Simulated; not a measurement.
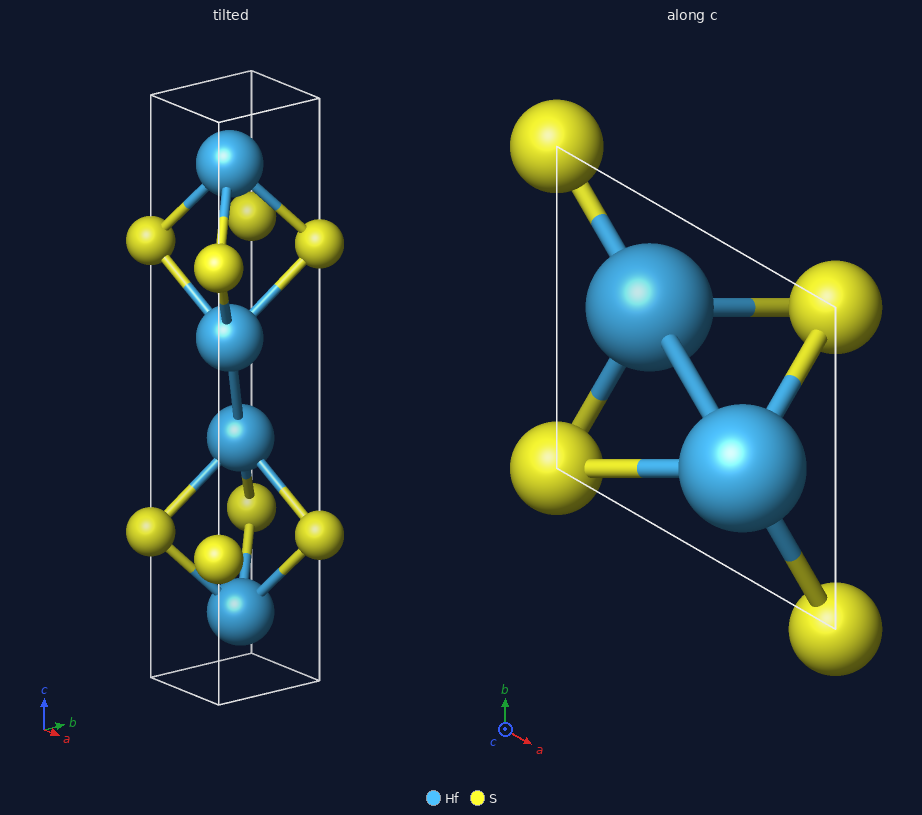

Ball-and-stick drawing of the structure, looking slightly off an axis and along the c axis. The box is the conventional unit cell; atoms on or close to its faces, edges and corners are drawn wherever they repeat.

Hf2S, space group P6_3/mmc (No. 194), a = 3.388 Å, b = 3.388 Å, c = 11.805 Å, α = 90.00°, β = 90.00°, γ = 120.00°. The model was built from a structure listed in the Materials Project. Earlier steps of the study may have refined or changed the cell and positions. It was run through an electronic-structure code as a DFT input.

This one geometry was computed with an electronic-structure code (DFT, plane waves, PAW) at three levels of theory: PBE, r2SCAN and LDA.

> Which level gives the highest pressure at this volume, and what does that say about its equilibrium volume?

Highest: PBE (0.0 GPa), which points to the largest equilibrium volume. Lowest, with the smallest volume: LDA (-8.3 GPa). Levels within 0.5 GPa of each other can't be told apart.

> How does the band gap change with the level of theory?

All levels give a metal.

> Collect the results in a table.

| level | cutoff (eV) | k-mesh of the run's cell | gap (eV) | pressure (GPa) |
| --- | --- | --- | --- | --- |
| PBE | 420 | 12×12×4 | metal | 0.0 |
| r2SCAN | 500 | 12×12×4 | metal | -1.4 |
| LDA | 420 | 12×12×4 | metal | -8.3 |

Gaps are taken on the k-mesh, the band path or extra points of each run.

Wall time of the runs with 6 atoms in the input: LDA single point, 3 min; PBE single point, 3.2 min; r2SCAN single point, 5.2 min. They ran on one thread of Intel Xeon Platinum 8175M (Skylake/Cascade Lake). Launch command: `dft run input.yaml --threads 1 --pin off --max-ram 2560MiB --backend cpu --events-out ev --progress --plain --runs-dir out`. Each time covers all that its run computed. The hosts were shared with other jobs. The program was a development build.
